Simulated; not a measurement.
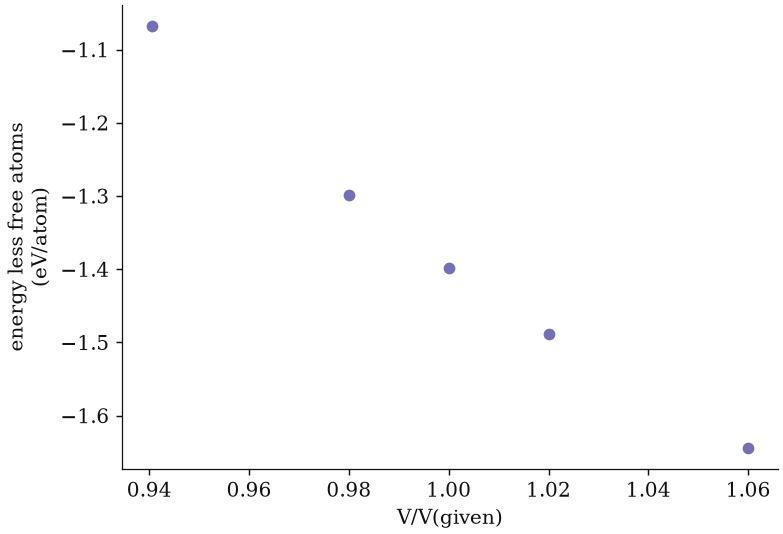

Plotted: energy less free atoms against V/V(given) for Tl, space group Fm-3m (No. 225).

Starting cell:
```yaml
crystal:
  lattice:
    - [0.00000, 2.16500, 2.16500]
    - [2.16500, 0.00000, 2.16500]
    - [2.16500, 2.16500, 0.00000]
  atoms:
    - { symbol: Tl, position: [0.00000, 0.00000, 0.00000] }
```

Calculation: periodic Kohn-Sham DFT of a crystal at fixed atoms, scaled to the stated factor times the given cell; pressure positive in compression, energy less spherical unpolarised free atoms. Level: PBE, no spin-orbit coupling.

- method: all-electron LAPW
- relativity: scalar
- k mesh: 14×14×14
- occupations: Fermi–Dirac
- smearing width: 0.05 eV
- basis error target: 1 (meV/atom)
- nucleus: Gaussian

V(given) is 20.30 Å³/atom.

From this curve and the settings, what does the calculation give for the pressure at the same points?

The pressure falls from 50.8 GPa at V/V(given) 0.941 to 27.6 GPa at 1.060.

```
V/V(given)  pressure (GPa)
     0.941            50.8
     0.980            41.6
     1.000            37.6
     1.020            33.9
     1.060            27.6
```

Note: no spin-orbit coupling on heavy atoms; the volumes run don't bracket the minimum of the energy, so any equilibrium value is extrapolated.

Time and hardware: 5 timed runs behind this took 11 s to 20 min of wall time each (median 13 s), on one thread (processor not recorded). The program was a development build.
